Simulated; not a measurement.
System: WC, space group Fm-3m (No. 225).

The given structure:
```yaml
crystal:
  lattice:
    - [0.00000, 2.19268, 2.19268]
    - [2.19268, 0.00000, 2.19268]
    - [2.19268, 2.19268, 0.00000]
  atoms:
    - { symbol: W, position: [0.00000, 0.00000, 0.00000] }
    - { symbol: C, position: [0.50000, 0.50000, 0.50000] }
```

Method: all atoms of one element of a crystal moved along a line, all else fixed, by plane-wave density functional theory with PAW datasets, free energies less that of the undisturbed cell; scalar-relativistic. Level: r2SCAN, no spin polarisation.

wave cutoff 500 eV; k mesh 18×18×18; occupations Gaussian; smearing width 0.15 eV; k shift (0, 0, 0) (mesh steps); start as given; moved element W; direction (0, −0.7071, −0.7071) (Cartesian unit vector).

The points at displacement −0.375, −0.125, 0.25 and 0.5 follow from computed ones by symmetry.

What does the calculation give for the energy change against displacement? The displacement takes the values −0.5000, −0.3750, −0.2500, −0.1250, 0.0000, 0.0625, 0.1250, 0.1875, 0.2500, 0.3125, 0.3750, 0.4375, 0.5000 Å.

The energy rises on both sides of the starting structure, which is therefore the lowest of these points. The energy change is 1.04 eV/cell at displacement −0.5000 Å and 1.04 eV/cell at 0.5000 Å; the lowest computed point is at displacement 0.0000 Å (0.00 eV/cell). The harmonic force constant k (E = k x²/2 near the start) is 5.81 eV/Å².

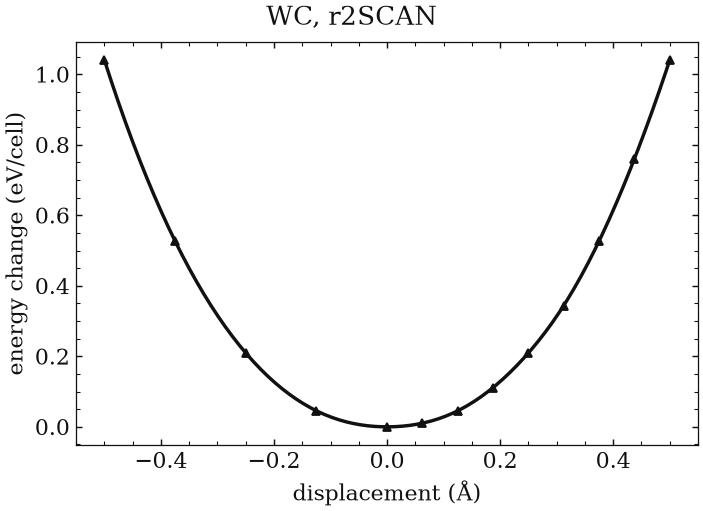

Limits of the calculation: reference crystal is not relaxed.

Cost: 9 of the runs behind this (r2SCAN single point; inputs of 2 atoms) needed 12 to 52 s of wall time each (median 28 s), on one thread of AMD EPYC 7R43 (Zen 3) or Intel Xeon at 2.7 GHz. Launch command: `dft run input.yaml --threads 1 --pin off --max-ram 2560MiB --backend cpu --events-out ev --progress --plain --runs-dir out`. The hosts were shared, so the times are rough. The program was a development build.
